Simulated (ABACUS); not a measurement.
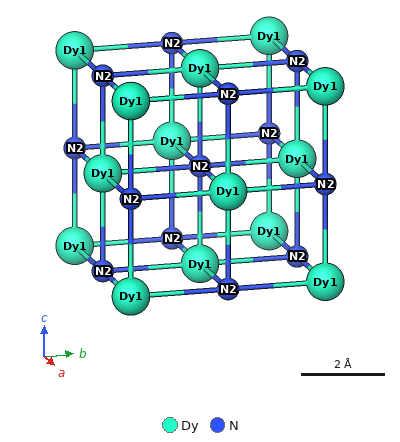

Fig. 1: The starting structure (ball-and-stick view of the cell 4 times as large as that of the calculation, set on its symmetry axes, seen slightly off an axis; atoms are numbered from 1 in the order of the input).

**Run report: DyN, geometry relaxation (part 1 of 3)**

- system: DyN (Fm-3m, 2 atoms in the cell)
- method: Kohn-Sham DFT of a periodic cell, PBE, PseudoDojo NC SR 0.4.1 PBE standard, lanthanides 3+ (f in core), no spin polarisation (ABACUS 3.10.1)

The structure derives from an entry of the Crystallography Open Database.

Log:
```
ABACUS v3.10.1

               Atomic-orbital Based Ab-initio Computation at UStc

 ------------------------------------------------------------------------------------

 READING GENERAL INFORMATION
                           global_out_dir = OUT.DyN/
                           global_in_card = INPUT
                               pseudo_dir = ./
                              orbital_dir = ./
                                    DSIZE = 4
                                    GSIZE = 1

 READING UNITCELL INFORMATION
                                    ntype = 2
                  lattice constant (Bohr) = 9.26911
              lattice constant (Angstrom) = 4.905

 READING ATOM TYPE 1
                               atom label = Dy
                      L=0, number of zeta = 2
                      L=1, number of zeta = 1
                      L=2, number of zeta = 1
             number of atom for this type = 1

 READING ATOM TYPE 2
                               atom label = N
                      L=0, number of zeta = 1
                      L=1, number of zeta = 1
             number of atom for this type = 1

                        TOTAL ATOM NUMBER = 2
DIRECT COORDINATES
    atom                   x                   y                   z     mag                  vx                  vy                  vz
taud_Dy1            0.0000000000        0.0000000000        0.0000000000  0.0000        0.0000000000        0.0000000000        0.0000000000
taud_N1            0.5000000000        0.5000000000        0.5000000000  0.0000        0.0000000000        0.0000000000        0.0000000000

                          Volume (Bohr^3) = 199.092
                             Volume (A^3) = 29.5023

 Lattice vectors: (Cartesian coordinate: in unit of a_0)
                 -0.5                  +0                +0.5
                   +0                +0.5                +0.5
                 -0.5                +0.5                  +0
 Reciprocal vectors: (Cartesian coordinate: in unit of 2 pi/a_0)
                   -1                  -1                  +1
                   +1                  +1                  +1
                   -1                  +1                  -1
 The esolver type has been set to : ksdft_lcao

                PAO radial cut off (Bohr) = 10

 Read in pseudopotential file is Dy.upf
                     pseudopotential type = NC
          exchange-correlation functional = PBE
                 nonlocal core correction = 1
                        valence electrons = 11
                                     lmax = 3
                           number of zeta = 4
                     number of projectors = 7
                           L of projector = 0
                           L of projector = 0
                           L of projector = 1
                           L of projector = 1
                           L of projector = 2
                           L of projector = 2
                           L of projector = 3
                PAO radial cut off (Bohr) = 10

 Read in pseudopotential file is N.upf
                     pseudopotential type = NC
          exchange-correlation functional = PBE
                 nonlocal core correction = 1
                        valence electrons = 5
                                     lmax = 1
                           number of zeta = 2
                     number of projectors = 4
                           L of projector = 0
                           L of projector = 0
                           L of projector = 1
                           L of projector = 1
     initial pseudo atomic orbital number = 14

 SETUP THE ELECTRONS NUMBER
            electron number of element Dy = 11
      total electron number of element Dy = 11
             electron number of element N = 5
       total electron number of element N = 5
            AUTOSET number of electrons:  = 16
                           occupied bands = 8
                                   NLOCAL = 14
                                   NBANDS = 12
                                   NBANDS = 12
                                   NLOCAL = 14

 SETUP THE PLANE WAVE BASIS
 energy cutoff for charge/potential (unit:Ry) = 400
            fft grid for charge/potential = [ 45, 45, 45 ]
                        fft grid division = [ 3, 3, 3 ]
        big fft grid for charge/potential = [ 15, 15, 15 ]
                                     nbxx = 900
                                     nrxx = 24300

 SETUP PLANE WAVES FOR CHARGE/POTENTIAL
                    number of plane waves = 26813
                         number of sticks = 1177

 PARALLEL PW FOR CHARGE/POTENTIAL
     PROC   COLUMNS(POT)             PW
        1            295           6704
        2            294           6703
        3            294           6703
        4            294           6703
 --------------- sum -------------------
        4           1177          26813
                            number of |g| = 293
                                  max |g| = 868
                                  min |g| = 0

----------- Double Check Mixing Parameters Begin ------------
mixing_type: broyden
mixing_beta: 0.7
mixing_gg0: 1
mixing_gg0_min: 0.1
mixing_ndim: 8
----------- Double Check Mixing Parameters End ------------

 LATTICE VECTORS: (CARTESIAN COORDINATE: IN UNIT OF A0)
                 -0.5                  +0                +0.5
                   +0                +0.5                +0.5
                 -0.5                +0.5                  +0
                       right hand lattice = 1
                                   NORM_A = 0.707107
                                   NORM_B = 0.707107
                                   NORM_C = 0.707107
                           ALPHA (DEGREE) = 60
                           BETA  (DEGREE) = 60
                           GAMMA (DEGREE) = 60

 The lattice vectors have been changed (STRU_SIMPLE.cif)

(for optimal symmetric configuration:)
                             BRAVAIS TYPE = 3
                     BRAVAIS LATTICE NAME = 03. Cubic F (face-centered)
                                    ibrav = 3
                                    IBRAV = 3
                                  BRAVAIS = FACE CENTERED CUBIC
                       LATTICE CONSTANT A = 1
Original cell was already a primitive cell.
                        ROTATION MATRICES = 48
              PURE POINT GROUP OPERATIONS = 48
                   SPACE GROUP OPERATIONS = 48
                              POINT GROUP = O_h
               POINT GROUP IN SPACE GROUP = O_h

 SETUP K-POINTS
                                    nspin = 1
                   Input type of k points = Monkhorst-Pack(Gamma)
                                   nkstot = 512
                       right hand lattice = 1
(for reciprocal lattice: )
                             BRAVAIS TYPE = 2
                     BRAVAIS LATTICE NAME = 02. Cubic I (body-centered)
                                    ibrav = 2
                       right hand lattice = 1
(for k-lattice: )
                             BRAVAIS TYPE = 2
                     BRAVAIS LATTICE NAME = 02. Cubic I (body-centered)
                                    ibrav = 2
                       right hand lattice = 1
                        ROTATION MATRICES = 48
                               nkstot_ibz = 29
K-POINTS REDUCTION ACCORDING TO SYMMETRY
     IBZ    DIRECT_X    DIRECT_Y    DIRECT_Z  WEIGHT  ibz2bz
       1  0.00000000  0.00000000  0.00000000  0.0020       0
       2  0.12500000  0.12500000  0.12500000  0.0156       1
       3  0.25000000  0.25000000  0.25000000  0.0156       2
       4  0.37500000  0.37500000  0.37500000  0.0156       3
       5  0.50000000  0.50000000  0.50000000  0.0078       4
       6  0.12500000  0.12500000  0.00000000  0.0117       9
       7  0.25000000  0.25000000  0.12500000  0.0469      10
       8  0.37500000  0.37500000  0.25000000  0.0469      11
       9  0.50000000  0.50000000  0.37500000  0.0469      12
      10  0.50000000  0.37500000  0.37500000  0.0469      13
      11  0.37500000  0.25000000  0.25000000  0.0469      14
      12  0.12500000  0.12500000  0.25000000  0.0234      15
      13  0.25000000  0.25000000  0.00000000  0.0117      18
      14  0.37500000  0.37500000  0.12500000  0.0469      19
      15  0.50000000  0.50000000  0.25000000  0.0469      20
      16 -0.37500000  0.37500000  0.37500000  0.0469      21
      17  0.50000000  0.25000000  0.25000000  0.0234      22
      18  0.37500000  0.37500000  0.00000000  0.0117      27
      19  0.50000000  0.50000000  0.12500000  0.0469      28
      20 -0.25000000  0.37500000  0.37500000  0.0234      29
      21  0.50000000  0.50000000  0.00000000  0.0059      36
      22  0.37500000  0.25000000  0.12500000  0.0469      83
      23  0.50000000  0.37500000  0.25000000  0.0938      84
      24  0.50000000  0.37500000 -0.37500000  0.0469      85
      25  0.50000000  0.37500000  0.12500000  0.0469      92
      26  0.50000000  0.37500000 -0.25000000  0.0938      93
      27 -0.37500000  0.37500000  0.25000000  0.0469      94
      28 -0.12500000  0.50000000  0.37500000  0.0234     101
      29  0.50000000  0.25000000 -0.25000000  0.0117     166

                               nkstot now = 29
[... K-POINTS DIRECT COORDINATES: 29 rows ...]

           k-point number in this process = 29
       minimum distributed K point number = 29
[... stars of the k points ...]

[... K-POINTS CARTESIAN COORDINATES: 29 rows ...]

[... K-POINTS DIRECT COORDINATES: 29 rows ...]

 SETUP PLANE WAVES FOR WAVE FUNCTIONS
     energy cutoff for wavefunc (unit:Ry) = 100
              fft grid for wave functions = [ 45, 45, 45 ]
                    number of plane waves = 4381
                         number of sticks = 361

 PARALLEL PW FOR WAVE FUNCTIONS
     PROC   COLUMNS(POT)             PW
        1             90           1096
        2             91           1095
        3             90           1095
        4             90           1095
 --------------- sum -------------------
        4            361           4381

 SET NONLOCAL PSEUDOPOTENTIAL PROJECTORS
 SET NONLOCAL PSEUDOPOTENTIAL PROJECTORS
 max number of nonlocal projetors among all species is 7

 -------------------------------------------
 STEP OF RELAXATION : 1
 -------------------------------------------

 SETUP SEARCHING RADIUS FOR PROGRAM TO SEARCH ADJACENT ATOMS
                  longest orb rcut (Bohr) = 8
   longest nonlocal projector rcut (Bohr) = 2.54
                     search radius (Bohr) = 21.1
              searching radius is (Bohr)) = 21.1
         searching radius unit is (Bohr)) = 9.27
                         PeriodicBoundary = 1
                        Radius(unit:lat0) = 2.27
                                   glayer = [ 5, 5, 5 ]
                             glayer_minus = [ 4, 4, 4 ]

Find the coordinate range of the input atom(unit:lat0).
                                  min_tau = [ -4.5, -4, -4 ]
                                  max_tau = [ 4, 4.5, 4.5 ]
                                BoxNumber = [ 9, 9, 9 ]

 SETUP EXTENDED REAL SPACE GRID FOR GRID INTEGRATION
                          real space grid = [ 45, 45, 45 ]
                 big cell numbers in grid = [ 15, 15, 15 ]
             meshcell numbers in big cell = [ 3, 3, 3 ]
                        extended fft grid = [ 23, 23, 23 ]
                dimension of extened grid = [ 62, 62, 62 ]
                            UnitCellTotal = 125
              Atom number in sub-FFT-grid = 2
    Local orbitals number in sub-FFT-grid = 14
                                ParaV.nnr = 4417
                                 init_chg = atomic

 LCAO ALGORITHM --------------- ION=   1  ELEC=   1--------------------------------

 Density error is 0.167581555533
----------------------------------------------------------
     Energy           Rydberg                 eV
----------------------------------------------------------
 E_KohnSham     -107.3824692262      -1461.0134467854
 E_Harris       -106.1175858811      -1443.8038259876
 E_Fermi        0.8015276948         10.9053437537
----------------------------------------------------------

 LCAO ALGORITHM --------------- ION=   1  ELEC=   2--------------------------------

 Density error is 0.203562014826
----------------------------------------------------------
     Energy           Rydberg                 eV
----------------------------------------------------------
 E_KohnSham     -107.4863356209      -1462.4266215843
 E_Harris       -109.6936708815      -1492.4589585247
 E_Fermi        1.1033540617         15.0119021506
----------------------------------------------------------

 LCAO ALGORITHM --------------- ION=   1  ELEC=   3--------------------------------

 Density error is 0.0257718902988
----------------------------------------------------------
     Energy           Rydberg                 eV
----------------------------------------------------------
 E_KohnSham     -107.7404381119      -1465.8838633386
 E_Harris       -107.5845968234      -1463.7635338312
 E_Fermi        0.9299627398         12.6527921894
----------------------------------------------------------

 LCAO ALGORITHM --------------- ION=   1  ELEC=   4--------------------------------

 Density error is 0.0128235946967
----------------------------------------------------------
     Energy           Rydberg                 eV
----------------------------------------------------------
 E_KohnSham     -107.7428823778      -1465.9171192815
 E_Harris       -107.8675615951      -1467.6134670600
 E_Fermi        0.9520177538         12.9528660492
----------------------------------------------------------

 LCAO ALGORITHM --------------- ION=   1  ELEC=   5--------------------------------

 Density error is 0.00219549625033
----------------------------------------------------------
     Energy           Rydberg                 eV
----------------------------------------------------------
 E_KohnSham     -107.7440143172      -1465.9325201079
 E_Harris       -107.7204040960      -1465.6112865687
 E_Fermi        0.9398714343         12.7876068940
----------------------------------------------------------

 LCAO ALGORITHM --------------- ION=   1  ELEC=   6--------------------------------

 Density error is 0.000240161876702
----------------------------------------------------------
     Energy           Rydberg                 eV
----------------------------------------------------------
 E_KohnSham     -107.7440309253      -1465.9327460718
 E_Harris       -107.7399269278      -1465.8769083213
 E_Fermi        0.9410812189         12.8040668573
----------------------------------------------------------

 LCAO ALGORITHM --------------- ION=   1  ELEC=   7--------------------------------

 Density error is 1.06160228266e-05
----------------------------------------------------------
     Energy           Rydberg                 eV
----------------------------------------------------------
 E_KohnSham     -107.7440311320      -1465.9327488851
 E_Harris       -107.7439304147      -1465.9313785551
 E_Fermi        0.9412831588         12.8068143914
----------------------------------------------------------

 LCAO ALGORITHM --------------- ION=   1  ELEC=   8--------------------------------

 Density error is 1.46785476939e-05
----------------------------------------------------------
     Energy           Rydberg                 eV
----------------------------------------------------------
 E_KohnSham     -107.7440311299      -1465.9327488562
 E_Harris       -107.7438719106      -1465.9305825661
 E_Fermi        0.9412793389         12.8067624191
----------------------------------------------------------

 LCAO ALGORITHM --------------- ION=   1  ELEC=   9--------------------------------

 Density error is 1.36926156562e-07
----------------------------------------------------------
     Energy           Rydberg                 eV
----------------------------------------------------------
 E_KohnSham     -107.7440311309      -1465.9327488702
 E_Harris       -107.7440321487      -1465.9327627175
 E_Fermi        0.9412891339         12.8068956871
----------------------------------------------------------

 LCAO ALGORITHM --------------- ION=   1  ELEC=  10--------------------------------

 Density error is 8.06179414086e-09
----------------------------------------------------------
     Energy           Rydberg                 eV
----------------------------------------------------------
 E_KohnSham     -107.7440311309      -1465.9327488695
 E_KS(sigma->0) -107.7439414676      -1465.9315289375
 E_Harris       -107.7440310416      -1465.9327476541
 E_band         -3.9144664188        -53.2590479247
 E_one_elec     -6.6581527411        -90.5888154337
 E_Hartree      12.2873110567        167.1774434701
 E_xc           -28.2234363047       -383.9995508842
 E_Ewald        -85.1495738151       -1158.5193861576
 E_entropy(-TS) -0.0001793266        -0.0024398641
 E_descf        0.0000000000         0.0000000000
 E_exx          0.0000000000         0.0000000000
 E_Fermi        0.9412890568         12.8068946380
----------------------------------------------------------

 charge density convergence is achieved
 final etot is -1465.9327489 eV
 EFERMI = 12.806894638 eV

 STATE ENERGY(eV) AND OCCUPATIONS    NSPIN == 1
[... levels at 29 further k points ...]

 correction force for each atom along direction 1 is -1.83444e-15
 correction force for each atom along direction 2 is -9.50004e-15
 correction force for each atom along direction 3 is 1.49595e-15
```

The PBE cell relaxation behind this (2 atoms in its input) needed 9.1 s on 4 MPI ranks of Intel Xeon Platinum 8488C (Sapphire Rapids). Command: `OMP_NUM_THREADS=1 mpirun -np 4 abacus > log`. The host was shared with other jobs.
